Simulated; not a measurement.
**MgTe: a jump into a vacancy on the Mg sites**

This session takes MgTe and sets out to find the energy that an atom of Mg needs to jump into a neighbouring vacancy.

Method: DFT PBE, scalar-relativistic, plane waves, PAW.

2 further runs of the same task are left out: 1 for a broken database entry, 1 set aside as unsound or not needed.

### Step 1. Starting point

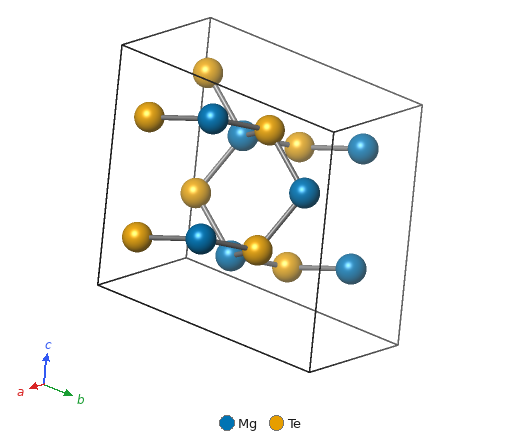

The starting structure, seen slightly off an axis (magnesium blue, tellurium amber).

The input asks for a charge of -2 e on the cell.

Coordinates:

```cif
data_structure
_symmetry_space_group_name_H-M 'Cm'
_symmetry_Int_Tables_number 8
_cell_length_a 14.9967
_cell_length_b 9.2184
_cell_length_c 10.9526
_cell_angle_alpha 90.000
_cell_angle_beta 133.206
_cell_angle_gamma 90.000
_cell_volume 1103.68
loop_
_atom_site_label
_atom_site_type_symbol
_atom_site_symmetry_multiplicity
_atom_site_Wyckoff_symbol
_atom_site_fract_x
_atom_site_fract_y
_atom_site_fract_z
_atom_site_occupancy
Mg1 Mg 2 a 0.33496 0.00000 0.16667 1
Mg2 Mg 4 b 0.58496 0.25000 0.66667 1
Mg3 Mg 4 b 0.66830 0.25000 0.33333 1
Mg4 Mg 2 a 0.91830 0.00000 0.83333 1
Mg5 Mg 2 a 0.41830 0.00000 0.83333 1
Te1 Te 2 a 0.14670 0.00000 0.16667 1
Te2 Te 2 a 0.64670 0.00000 0.16667 1
Te3 Te 4 b 0.39670 0.75000 0.66667 1
Te4 Te 4 b 0.48004 0.25000 0.33333 1
Te5 Te 2 a 0.73004 0.00000 0.83333 1
Te6 Te 2 a 0.73004 0.50000 0.83333 1
```

It is built from the cell relaxed beforehand with the same method (34.49 Å³/atom).

### Step 2. Setting up the jump

The supercell lacks one Mg atom, at fractional position (0.835, 0.832, 0.167), and holds 15 atoms and a charge of -2 e on a uniform background. Atom 4 (Mg), 4.60 Å away, is to jump into the empty site. The cell is fixed.

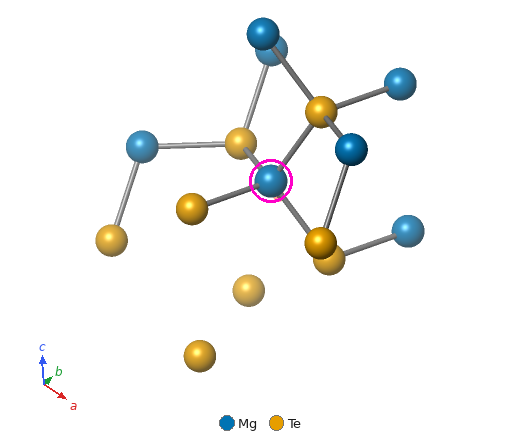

The start: atom 4 is ringed, and the arrow points to the vacancy. Each atom of the cell is drawn once, at one copy chosen for all pictures, so bonds across the cell's faces may be missing.

### Step 3. Relaxing around the vacancy

File input.yaml:

```yaml
crystal:
  lattice:
    - [-2.3046073447, 3.9916970125, -7.498371292]
    - [-2.3046073447, 3.9916970125, 7.498371292]
    - [9.2184293788, 0.0, 0.0]
  atoms:
    - { symbol: Mg, position: [0.334964627, 0.3317020397, 0.1666666667] }
    - { symbol: Mg, position: [0.834964627, 0.8317020397, 0.6666666667] }
    - { symbol: Mg, position: [0.334964627, 0.3317020397, 0.6666666667] }
    - { symbol: Mg, position: [0.9182979603, 0.415035373, 0.3333333333] }
    - { symbol: Mg, position: [0.4182979603, 0.915035373, 0.3333333333] }
    - { symbol: Mg, position: [0.9182979603, 0.415035373, 0.8333333333] }
    - { symbol: Mg, position: [0.4182979603, 0.915035373, 0.8333333333] }
    - { symbol: Te, position: [0.1467020397, 0.519964627, 0.1666666667] }
    - { symbol: Te, position: [0.6467020397, 0.019964627, 0.1666666667] }
    - { symbol: Te, position: [0.1467020397, 0.519964627, 0.6666666667] }
    - { symbol: Te, position: [0.6467020397, 0.019964627, 0.6666666667] }
    - { symbol: Te, position: [0.730035373, 0.6032979603, 0.3333333333] }
    - { symbol: Te, position: [0.230035373, 0.1032979603, 0.3333333333] }
    - { symbol: Te, position: [0.730035373, 0.6032979603, 0.8333333333] }
    - { symbol: Te, position: [0.230035373, 0.1032979603, 0.8333333333] }
total_charge: -2
basis:
  ecutwfc: 420
kpoints:
  mp_grid: { grid: [4, 4, 4] }
hamiltonian:
  xc: pbe
scf:
  occupations: { method: gaussian, width: 0.05 }
output:
  forces: true
  stress: true
  eigenvalues: true
  write_density: true
  write_potential: true
  elf: true
  volumetric_format: npy
relax:
  adjacent_minimum: "off"
  f_tol: 0.02
  max_steps: 50
```

On the command line:

```
> dft run input.yaml --threads 4 --pin off --max-ram 9216MiB --backend cpu --events-out ev --progress --plain --runs-dir out
```

Log, cut to the lines that bear on the results:

```text
Warning: output.stress: scf.convergence.dr2_threshold = 1e-7 eV (the SCF's general default) is looser than the 1.5e-9 eV advised for a printed stress (1e-10 eV for each atom of the cell: 15). What an SCF threshold leaves in a stress goes as its square root, and in the free energy as the [...]
Warning: RAYON_NUM_THREADS=4 ignored (pool sized by the plan → 4); use --threads N
[...]
Pseudopotentials: kind: paw
Pseudopotential: Mg, paw, valence charge 10, recommended cutoff 420 eV (normal), Mg.paw
Pseudopotential: Te, paw, valence charge 16, recommended cutoff 420 eV (normal), Te.paw
Functional definition: PBE
[...]
Crystal: 15 atoms, lattice volume = 551.838 Å³
Basis set: ecut = 420 eV, 10829 PW (Γ), exchange–correlation on 120×120×128 points (8 copies of the dense FFT grid, shifted against one another)
Bands: 120, of which v1, the nominal top of the filled ones, is band 100 counted from 1 (99 counted from 0)
Symmetry: 2 space group operations
Space group: Cm (ITA 8), of the structure as read, at distance tolerance 8.2e-5 Å
k-points: 24 of 64 (time reversal used)
[...]
SCF iter   1: F=—  HF=-69310.075477 eV  |F-HF|=—  |Δ(HF+E_count)|=         —  Δρ=2.22e-2  dr2=3.68e0  ethr=1.77e-3  ⟨swp⟩=10.2  Hψ=14452  notcnv=0  defer=17
[...]
relax step   1: F+E_penalty+E_count = -69308.29374899 eV  Δ(F+E_penalty+E_count) = +0.000e0 eV  max|allowed force component| = 5.582e-1 eV/Å  Δτ_max = 0.0000 Å  (7 SCF iters, dr2 threshold 1.00e-5 eV, accepted)
[...]
  atom   8  Te    -0.00050329    -0.00029057    -0.00205299
[...]
--- Stress (GPa, compression-positive) ---
       -1.205526       0.018063       0.025069
        0.018063      -1.226384       0.014474
        0.025069       0.014474      -1.186660
  P = ⅓ Tr σ = -1.2062 GPa (-12.062 kbar)
--- Band table (eV; the first three rows and the last of 24) ---
[...]
--- Relaxed structure (5 steps of the walk, 5 accepted, 0 SCFs on fresh bases) ---
  F+E_penalty+E_count = -69308.62869905 eV   max|allowed force component| = 5.731e-3 eV/Å
  atoms:
    - { symbol: Mg, position: [0.35174173331613, 0.332549300447354, 0.1842910337634841] }
    - { symbol: Mg, position: [0.8265473086776991, 0.8074771983020785, 0.6586646541711243] }
    - { symbol: Mg, position: [0.3511874558690459, 0.3321173454934253, 0.6586646541711243] }
    - { symbol: Mg, position: [0.9002167168882653, 0.41221199745736853, 0.3283357730390024] }
    - { symbol: Mg, position: [0.41612377558163394, 0.9281190561507372, 0.32833577303900235] }
    - { symbol: Mg, position: [0.915828952422973, 0.4166521370285692, 0.8324810894515422] }
    - { symbol: Mg, position: [0.4207737733464616, 0.9228949168298499, 0.8436686901763114] }
    - { symbol: Te, position: [0.15002098754204976, 0.5195447971422991, 0.16956578468434869] }
    - { symbol: Te, position: [0.6488708735542048, 0.01837910092127304, 0.16724997447547774] }
    - { symbol: Te, position: [0.15049581546421725, 0.5199931697624545, 0.6650917084399237] }
    - { symbol: Te, position: [0.6450985386774692, 0.01459589297570657, 0.6650917084399238] }
    - { symbol: Te, position: [0.7354506772734924, 0.6172257954529256, 0.32615322577073597] }
    - { symbol: Te, position: [0.20892743031781055, 0.09070254849724349, 0.3261532257707359] }
    - { symbol: Te, position: [0.737697428402218, 0.6090817796359174, 0.8467792080381353] }
    - { symbol: Te, position: [0.22605390566632905, 0.10675292420279835, 0.8328068298691274] }
```

It took 4.9 min on 4 threads of Arm Neoverse V1, shared host; peak memory 2.2 GiB.

The steps of the relaxation:

```csv
step,E - E(step 1) (eV/cell),largest force component (eV/Å)
1,0.0000,0.5582
2,-0.3056,0.3379
3,-0.3329,0.0837
4,-0.3341,0.0382
5,-0.3349,0.0057
```

Step 1 is the start.

The maps below are laid out on this run's own conventional cell (a, b, c = 14.997, 9.218, 10.953 Å).

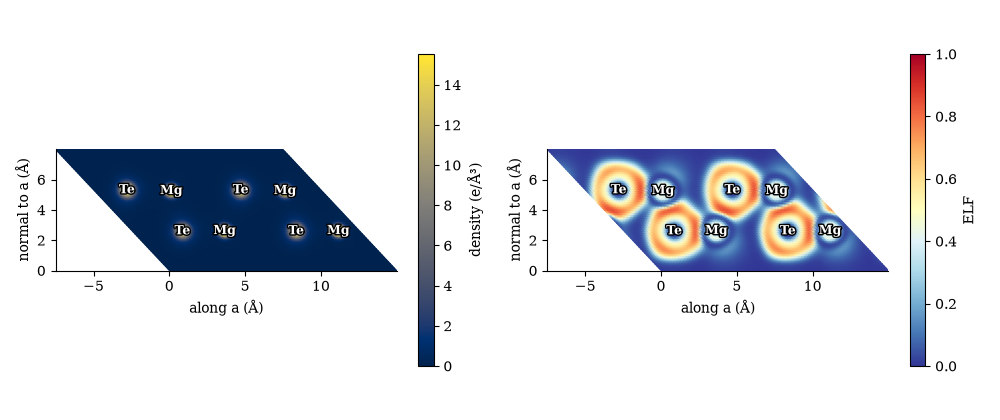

Density (left) and ELF (right) in a lattice plane of the grid's cell (edges 15.00 and 10.95 Å, at 0.003 of the third edge), which holds Mg and Te. Only atoms in the plane are labelled; the density scale stops at 15.53 e/Å³. Both are smooth fields of the valence electrons: close to the nuclei they are not physical.

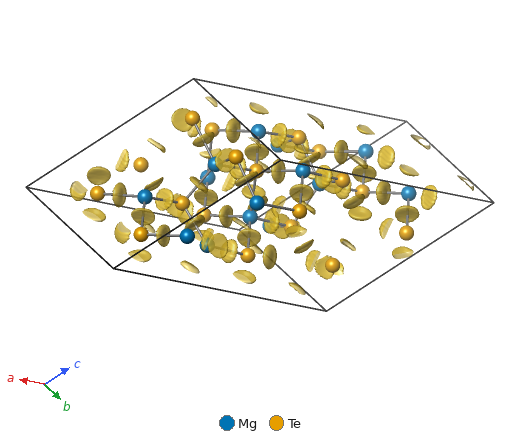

Surface of ELF = 0.79, drawn in one cell.

Outside the cores ELF peaks at 0.85 on the Te–Mg line, 1.4 Å from Te; 0.82 beside Te, off the lines to its neighbours, 1.4 Å from Te.

### Step 4. The atom set half-way, relaxed in that symmetry

input.yaml, as its differences from that of step 3:

```diff
@@ -9,3 +9,3 @@
     - { symbol: Mg, position: [0.334964627, 0.3317020397, 0.6666666667] }
-    - { symbol: Mg, position: [0.9182979603, 0.415035373, 0.3333333333] }
+    - { symbol: Mg, position: [0.8766312936, 0.1233687063, 0.25] }
     - { symbol: Mg, position: [0.4182979603, 0.915035373, 0.3333333333] }
@@ -41,2 +41,3 @@
   f_tol: 0.02
-  max_steps: 50
+  max_steps: 60
+  escape_saddle: false
```

On the command line:

```
> dft run input.yaml --threads 4 --pin off --max-ram 9216MiB --backend cpu --events-out ev --progress --plain --runs-dir out
```

Log:

```text
Warning: output.stress: scf.convergence.dr2_threshold = 1e-7 eV (the SCF's general default) is looser than the 1.5e-9 eV advised for a printed stress (1e-10 eV for each atom of the cell: 15). What an SCF threshold leaves in a stress goes as its square root, and in the free energy as the threshold itself, and one threshold admits the most on a small cell: of the crystals measured, under no hybrid functional and no lock of the moments, on runs that ended without the residual-converged pass, on stresses that held no estimate of that error, the worst erred by over 100 MPa in a component at 1e-7 eV an atom and by under 5 at 1e-10. Every solve of this run answers to scf.convergence.dr2_threshold, and the tensor of one is reported: a single SCF on the reported geometry and on this run's grids (its basis.xc_grid and basis.ecutrho_ratio typed), with scf.convergence.dr2_threshold at 1.5e-9 eV or tighter, prints it and tightens no other solve. Else set scf.convergence.dr2_threshold to 1.5e-9 eV or tighter. The threshold is an SCF's pass mark: one that does not reach it within its budget of iterations ends unconverged, or closes short of it on a stop that the run arms, and scf.convergence.dr2_threshold's page says what that costs each kind of run
Warning: RAYON_NUM_THREADS=4 ignored (pool sized by the plan → 4); use --threads N
Engine: dft, aarch64-unknown-linux-gnu
Pseudopotentials: kind: paw
Pseudopotential: Mg, paw, valence charge 10, recommended cutoff 420 eV (normal), Mg.paw
Pseudopotential: Te, paw, valence charge 16, recommended cutoff 420 eV (normal), Te.paw
Functional definition: PBE
  parameter kappa = 0.804
  parameter beta = 0.06672455060314922
  exchange = pbe_x(kappa = kappa, mu = beta*pi^2/3)
  correlation = pbe_c(beta = beta)
Crystal: 15 atoms, lattice volume = 551.838 Å³
Basis set: ecut = 420 eV, 10829 PW (Γ), exchange–correlation on 120×120×128 points (8 copies of the dense FFT grid, shifted against one another)
Bands: 120, of which v1, the nominal top of the filled ones, is band 100 counted from 1 (99 counted from 0)
Symmetry: 1 space group operations
Space group: P1 (ITA 1), of the structure as read, at distance tolerance 8.2e-5 Å
k-points: 36 of 64 (time reversal used)
Non-local potential: Mg, projectors of the file, l = 0: 3, l = 1: 2, l = 2: 1
Non-local potential: Te, projectors of the file, l = 0: 2, l = 1: 2, l = 2: 2, l = 3: 2
PAW form: soft (Blöchl's): semilocal exchange-correlation on the pseudo side does not see the compensation charge
PAW one-centre angular grid: Mg, 110 points (default); XC on 64 Gauss nodes
PAW one-centre angular grid: Te, 590 points (default); XC on 64 Gauss nodes
Initial density: superposition of atomic densities (neutral atoms scaled as one to the charged cell's electrons: chi_scale 0, normalization atom), corrected by the library's trained network
Initial wavefunctions: pseudopotential atomic-orbital guess
Functional: x = pbe(κ = 0.804, μ = 0.2195149727645171), c = pbe(β = 0.06672455060314922)
SCF iter   1: F=—  HF=-69296.879119 eV  |F-HF|=—  |Δ(HF+E_count)|=         —  Δρ=2.25e-2  dr2=4.32e0  ethr=1.77e-3  ⟨swp⟩=8.4  Hψ=18685  notcnv=0  defer=110
preconditioner: auto → Resta (q_TF=auto, 2.304 Å⁻¹)  ε∞=3.5  [insulator: Δε(μ)=1.539 eV  Ē_g=8.019 eV  σ=0.050 eV  W_gap=1.00  n_scr=122 (ndim 8)  ℏωp=12.6 eV  f_vac=0.123  D(μ)=0.00/eV (n_scr^D=0)  ε∞_Penn≈3.5]
SCF iter   2: F=—  HF=-69295.357440 eV  |F-HF|=—  |Δ(HF+E_count)|=    1.52e0  Δρ=9.70e-3  dr2=1.02e0  ethr=1.77e-3  ⟨swp⟩=3.7  Hψ=8140  notcnv=0  defer=482
SCF iter   3: F=—  HF=-69294.914650 eV  |F-HF|=—  |Δ(HF+E_count)|=   4.43e-1  Δρ=2.19e-3  dr2=6.70e-2  ethr=5.09e-4  ⟨swp⟩=3.9  Hψ=5816  notcnv=0  defer=482
SCF iter   4: F=—  HF=-69294.894783 eV  |F-HF|=—  |Δ(HF+E_count)|=   1.99e-2  Δρ=6.75e-4  dr2=4.43e-3  ethr=3.35e-5  ⟨swp⟩=2.5  Hψ=8069  notcnv=0  defer=494
SCF iter   5: F=—  HF=-69294.896256 eV  |F-HF|=—  |Δ(HF+E_count)|=   1.47e-3  Δρ=2.46e-4  dr2=4.25e-4  ethr=2.22e-6  ⟨swp⟩=2.0  Hψ=6914  notcnv=0  defer=494
SCF iter   6: F=—  HF=-69294.896442 eV  |F-HF|=—  |Δ(HF+E_count)|=   1.87e-4  Δρ=6.77e-5  dr2=4.14e-5  ethr=2.13e-7  ⟨swp⟩=2.0  Hψ=7332  notcnv=0  defer=494
SCF iter   7: F=-69294.896530 eV  HF=-69294.896525 eV  |F-HF|=5.12e-6  |Δ(HF+E_count)|=   8.27e-5  Δρ=2.28e-5  dr2=4.57e-6  ethr=5.00e-9  ⟨swp⟩=22.2  Hψ=50178  notcnv=0
SCF 1 converged in 7 iterations: F = -69294.896530 eV  dr2 = 4.57e-6
relax step   1: F+E_penalty+E_count = -69294.89653013 eV  Δ(F+E_penalty+E_count) = +0.000e0 eV  max|allowed force component| = 3.302e1 eV/Å  Δτ_max = 0.0000 Å  (7 SCF iters, dr2 threshold 1.00e-5 eV, accepted)
Initial density: handed on by an earlier stage of this run
Initial wavefunctions: those handed on with the density
iter 1 solved again at ethr=5.05e-5 eV; its pass at ethr=3.10e-3 eV (dr2=1.01e-1 eV) is discarded
SCF iter   1: F=—  HF=-69304.047778 eV  |F-HF|=—  |Δ(HF+E_count)|=         —  Δρ=4.77e-3  dr2=1.03e-1  ethr=5.05e-5  ⟨swp⟩=2.0  Hψ=18491  notcnv=0  defer=483
preconditioner: auto → Resta (q_TF=auto, 2.304 Å⁻¹)  ε∞=3.5  [insulator: Δε(μ)=0.449 eV  Ē_g=8.040 eV  σ=0.050 eV  W_gap=1.00  n_scr=122 (ndim 8)  ℏωp=12.6 eV  f_vac=0.101  D(μ)=0.00/eV (n_scr^D=0)  ε∞_Penn≈3.5]
SCF iter   2: F=—  HF=-69304.048777 eV  |F-HF|=—  |Δ(HF+E_count)|=   9.99e-4  Δρ=2.67e-3  dr2=3.26e-2  ethr=5.05e-5  ⟨swp⟩=2.0  Hψ=7613  notcnv=0  defer=483
SCF iter   3: F=—  HF=-69304.052182 eV  |F-HF|=—  |Δ(HF+E_count)|=   3.41e-3  Δρ=3.17e-4  dr2=7.62e-4  ethr=1.63e-5  ⟨swp⟩=2.0  Hψ=7645  notcnv=0  defer=483
SCF iter   4: F=—  HF=-69304.052319 eV  |F-HF|=—  |Δ(HF+E_count)|=   1.37e-4  Δρ=1.18e-4  dr2=1.43e-4  ethr=3.81e-7  ⟨swp⟩=2.0  Hψ=7798  notcnv=0  defer=489
SCF iter   5: F=-69304.052387 eV  HF=-69304.052383 eV  |F-HF|=3.88e-6  |Δ(HF+E_count)|=   6.43e-5  Δρ=3.43e-5  dr2=1.14e-5  ethr=5.00e-8  ⟨swp⟩=18.4  Hψ=44488  notcnv=0
SCF 2 converged in 5 iterations: F = -69304.052387 eV  dr2 = 1.14e-5
relax step   2: F+E_penalty+E_count = -69304.05238710 eV  Δ(F+E_penalty+E_count) = -9.156e0 eV  max|allowed force component| = 1.065e1 eV/Å  Δτ_max = 0.1948 Å  (5 SCF iters, dr2 threshold 1.00e-4 eV, accepted)
SCF iter   1: F=—  HF=-69306.637401 eV  |F-HF|=—  |Δ(HF+E_count)|=         —  Δρ=3.81e-3  dr2=7.50e-2  ethr=5.10e-4  ⟨swp⟩=5.6  Hψ=12638  notcnv=0  defer=416
preconditioner: auto → Resta (q_TF=auto, 2.304 Å⁻¹)  ε∞=3.5  [insulator: Δε(μ)=0.591 eV  Ē_g=8.045 eV  σ=0.050 eV  W_gap=1.00  n_scr=122 (ndim 8)  ℏωp=12.6 eV  f_vac=0.101  D(μ)=0.00/eV (n_scr^D=0)  ε∞_Penn≈3.5]
SCF iter   2: F=—  HF=-69306.623880 eV  |F-HF|=—  |Δ(HF+E_count)|=   1.35e-2  Δρ=1.98e-3  dr2=2.12e-2  ethr=3.75e-5  ⟨swp⟩=2.0  Hψ=7341  notcnv=0  defer=469
SCF iter   3: F=—  HF=-69306.620791 eV  |F-HF|=—  |Δ(HF+E_count)|=   3.09e-3  Δρ=3.12e-4  dr2=8.61e-4  ethr=1.06e-5  ⟨swp⟩=2.0  Hψ=7303  notcnv=0  defer=469
SCF iter   4: F=—  HF=-69306.620853 eV  |F-HF|=—  |Δ(HF+E_count)|=   6.11e-5  Δρ=9.96e-5  dr2=1.13e-4  ethr=4.31e-7  ⟨swp⟩=2.0  Hψ=7469  notcnv=0  defer=469
SCF iter   5: F=-69306.620899 eV  HF=-69306.620896 eV  |F-HF|=2.81e-6  |Δ(HF+E_count)|=   4.32e-5  Δρ=2.80e-5  dr2=7.72e-6  ethr=5.00e-8  ⟨swp⟩=17.5  Hψ=44092  notcnv=0
SCF 3 converged in 5 iterations: F = -69306.620899 eV  dr2 = 7.72e-6
relax step   3: F+E_penalty+E_count = -69306.62089857 eV  Δ(F+E_penalty+E_count) = -2.569e0 eV  max|allowed force component| = 3.088e0 eV/Å  Δτ_max = 0.1946 Å  (5 SCF iters, dr2 threshold 1.00e-4 eV, accepted)
[... from here on, the SCF cycles and remarks between the steps are left out ...]
relax step   4: F+E_penalty+E_count = -69307.40518713 eV  Δ(F+E_penalty+E_count) = -7.843e-1 eV  max|allowed force component| = 1.547e0 eV/Å  Δτ_max = 0.1974 Å  (6 SCF iters, dr2 threshold 1.00e-4 eV, accepted)
relax step   5: F+E_penalty+E_count = -69307.68217605 eV  Δ(F+E_penalty+E_count) = -2.770e-1 eV  max|allowed force component| = 5.071e-1 eV/Å  Δτ_max = 0.1947 Å  (5 SCF iters, dr2 threshold 1.00e-4 eV, accepted)
relax step   6: F+E_penalty+E_count = -69307.79480257 eV  Δ(F+E_penalty+E_count) = -1.126e-1 eV  max|allowed force component| = 2.591e-1 eV/Å  Δτ_max = 0.1993 Å  (5 SCF iters, dr2 threshold 2.76e-5 eV, accepted)
relax step   7: F+E_penalty+E_count = -69307.86263082 eV  Δ(F+E_penalty+E_count) = -6.783e-2 eV  max|allowed force component| = 2.159e-1 eV/Å  Δτ_max = 0.2000 Å  (6 SCF iters, dr2 threshold 7.21e-6 eV, accepted)
relax step   8: F+E_penalty+E_count = -69307.91618680 eV  Δ(F+E_penalty+E_count) = -5.356e-2 eV  max|allowed force component| = 2.358e-1 eV/Å  Δτ_max = 0.1935 Å  (6 SCF iters, dr2 threshold 1.22e-5 eV, accepted)
relax step   9: F+E_penalty+E_count = -69307.96563886 eV  Δ(F+E_penalty+E_count) = -4.945e-2 eV  max|allowed force component| = 3.188e-1 eV/Å  Δτ_max = 0.1935 Å  (5 SCF iters, dr2 threshold 3.86e-5 eV, accepted)
relax step  10: F+E_penalty+E_count = -69308.02850889 eV  Δ(F+E_penalty+E_count) = -6.287e-2 eV  max|allowed force component| = 4.368e-1 eV/Å  Δτ_max = 0.1934 Å  (5 SCF iters, dr2 threshold 1.00e-4 eV, accepted)
SCF iter   1: F=—  HF=-69308.129131 eV  |F-HF|=—  |Δ(HF+E_count)|=         —  Δρ=2.34e-3  dr2=3.13e-2  ethr=2.62e-4  ⟨swp⟩=6.2  Hψ=12275  notcnv=0  defer=462
preconditioner: auto → Resta (q_TF=auto, 2.304 Å⁻¹)  ε∞=3.5  [insulator: Δε(μ)=1.512 eV  Ē_g=8.024 eV  σ=0.050 eV  W_gap=1.00  n_scr=122 (ndim 8)  ℏωp=12.6 eV  f_vac=0.098  D(μ)=0.00/eV (n_scr^D=0)  ε∞_Penn≈3.5]
SCF iter   2: F=—  HF=-69308.127205 eV  |F-HF|=—  |Δ(HF+E_count)|=   1.93e-3  Δρ=1.18e-3  dr2=6.72e-3  ethr=1.57e-5  ⟨swp⟩=2.5  Hψ=7094  notcnv=0  defer=462
SCF iter   3: F=—  HF=-69308.128517 eV  |F-HF|=—  |Δ(HF+E_count)|=   1.31e-3  Δρ=2.79e-4  dr2=5.89e-4  ethr=3.36e-6  ⟨swp⟩=2.0  Hψ=7422  notcnv=0  defer=462
SCF iter   4: F=—  HF=-69308.128752 eV  |F-HF|=—  |Δ(HF+E_count)|=   2.34e-4  Δρ=6.72e-5  dr2=5.56e-5  ethr=2.94e-7  ⟨swp⟩=2.0  Hψ=7422  notcnv=0  defer=462
SCF iter   5: F=-69308.128774 eV  HF=-69308.128773 eV  |F-HF|=7.25e-7  |Δ(HF+E_count)|=   2.13e-5  Δρ=2.32e-5  dr2=4.38e-6  ethr=2.78e-8  ⟨swp⟩=19.9  Hψ=43912  notcnv=0
SCF 11 converged in 5 iterations: F = -69308.128774 eV  dr2 = 4.38e-6
relax step  11: F+E_penalty+E_count = -69308.12877355 eV  Δ(F+E_penalty+E_count) = -1.003e-1 eV  max|allowed force component| = 5.191e-1 eV/Å  Δτ_max = 0.1948 Å  (5 SCF iters, dr2 threshold 1.00e-4 eV, accepted)
SCF iter   1: F=—  HF=-69308.258058 eV  |F-HF|=—  |Δ(HF+E_count)|=         —  Δρ=2.40e-3  dr2=3.06e-2  ethr=1.60e-4  ⟨swp⟩=6.4  Hψ=12602  notcnv=0  defer=467
preconditioner: auto → Resta (q_TF=auto, 2.304 Å⁻¹)  ε∞=3.5  [insulator: Δε(μ)=1.644 eV  Ē_g=8.037 eV  σ=0.050 eV  W_gap=1.00  n_scr=122 (ndim 8)  ℏωp=12.6 eV  f_vac=0.098  D(μ)=0.00/eV (n_scr^D=0)  ε∞_Penn≈3.5]
SCF iter   2: F=—  HF=-69308.256268 eV  |F-HF|=—  |Δ(HF+E_count)|=   1.79e-3  Δρ=1.20e-3  dr2=6.57e-3  ethr=1.53e-5  ⟨swp⟩=2.1  Hψ=6864  notcnv=0  defer=463
SCF iter   3: F=—  HF=-69308.257853 eV  |F-HF|=—  |Δ(HF+E_count)|=   1.58e-3  Δρ=2.88e-4  dr2=5.89e-4  ethr=3.28e-6  ⟨swp⟩=2.0  Hψ=7398  notcnv=0  defer=463
SCF iter   4: F=—  HF=-69308.258114 eV  |F-HF|=—  |Δ(HF+E_count)|=   2.62e-4  Δρ=6.42e-5  dr2=4.74e-5  ethr=2.94e-7  ⟨swp⟩=2.0  Hψ=7385  notcnv=0  defer=463
```

Run time: 18 min. Hardware: 4 threads of Arm Neoverse V1, shared host.

Time ran out before the run ended; nothing from it is used below.

(Continued in part 2 of 2.)
